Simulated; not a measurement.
```xyz
48
Lattice="4.8265 -4.8284 -6.4763 4.8265 4.8284 6.4763 -4.8265 -4.8284 6.4763" Properties=species:S:1:pos:R:3 pbc="T T T"
Mg    2.4133   -2.4142    1.6191
Sn    2.4133   -2.4142    4.8105
Sn   -2.4133   -2.4142    8.0954
Sn    2.4133    2.4142    4.8572
Sn    2.4133    2.4142    8.0954
Sn   -2.4133   -2.4142    4.8572
Sn    2.4133   -2.4142    8.0954
Sn    2.4133   -2.4142   -1.5723
Sn    0.0325   -4.7958   -0.0036
Sn    0.0325   -4.7959    3.2419
Sn    0.0264   -0.0265    0.0192
Sn    0.0264   -0.0265    3.2190
Sn    4.8001   -4.8019    0.0192
Sn    4.8001   -4.8019    3.2190
Sn    4.7940   -0.0325   -0.0037
Sn    4.7940   -0.0325    3.2418
O     1.4715   -3.3561   -0.0163
O     1.4715   -3.3561    3.2544
O     1.4827   -8.1705   -0.0005
O     6.3092   -3.3421   -3.2376
O     1.4853    1.4837    6.4758
O     1.4853    1.4837    9.7150
O     1.4686   -3.3589    6.4688
O     6.2951    1.4695    3.2457
O     3.9044   -3.9063    1.6191
O     3.9041   -3.9060    4.8825
O     3.9044    0.9566    1.6191
O     3.8813    0.9451    4.8572
O    -0.9566   -3.9062    1.6191
O    -0.9452   -3.8832    4.8573
O     3.8812   -3.8831   -4.8572
O     3.9041   -3.9059   -1.6444
O     0.9222   -0.9220    1.6191
O     0.9224   -0.9225    4.8826
O     0.9222   -5.7850    1.6191
O     0.9452   -5.7735    4.8572
O     5.7831   -0.9221    1.6191
O     5.7717   -0.9451    4.8572
O     0.9453   -0.9453    8.0954
O     0.9224   -0.9224   11.3083
O     3.3551   -1.4723   -0.0163
O     3.3551   -1.4723    3.2544
O    -1.4827   -1.4863    6.4758
O    -1.4827   -1.4863    9.7150
O     8.1677   -1.4837   -0.0005
O     3.3412   -6.3120   -3.2376
O     3.3580   -1.4695    6.4688
O    -1.4686   -6.2979    3.2457
```

Method: DFT PBE, scalar-relativistic, plane waves, PAW.

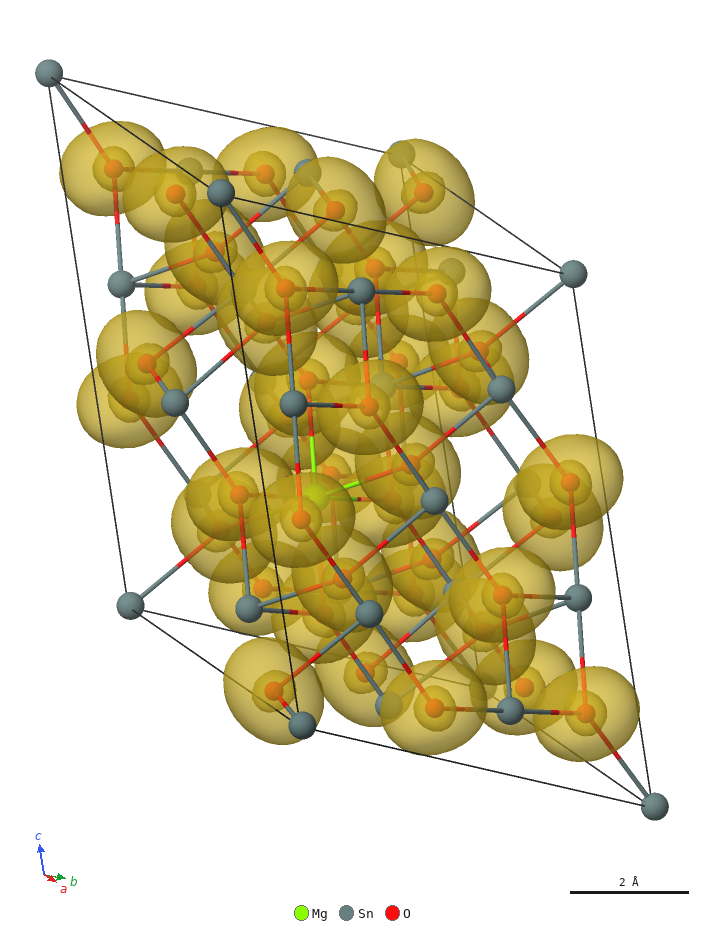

MgSn₁₅O₃₂ (cell charge −2, with a compensating background) (cell with a defect). Isosurface of the electron localisation function at 0.7 (yellow), seen slightly off an axis. Core shells and regions of very low density are left out. Sticks mark near contacts.

Core electrons are frozen (PAW), and the valence fields are smoothed inside the atomic spheres.

Q: Describe the localisation domains.

A: The ELF exceeds this value in 32 regions wrapped around O (the valence shell of each), counted in one cell of 48 atoms. Regions shared between cells count once.

Values along some short contacts:
Sn–O (2.04 Å): the ELF peaks at about 0.80 in the valence shell of O, 0.6 Å from its nucleus, and is about 0.25 at the midpoint (no localised pair shows between them). Mg–O (2.11 Å): the ELF peaks at about 0.85 in the valence shell of O, 0.7 Å from its nucleus, and is about 0.35 at the midpoint: a largely ionic contact.

Q: Does the calculation give a band gap?

A: It is gapped, with a Kohn–Sham gap of 1.8 eV at the computed k-points (the band edges may lie off the mesh, which would make the gap smaller).

Timing: the PBE relaxation behind this (48 atoms in its input) took 76 s on 4 threads of Arm Neoverse V1, with a peak memory of 2.8 GiB. Command: `dft run input.yaml --threads 4 --pin off --max-ram 6144MiB --backend cpu --events-out ev --progress --plain --runs-dir out`. The host was shared, and the program was a development build.
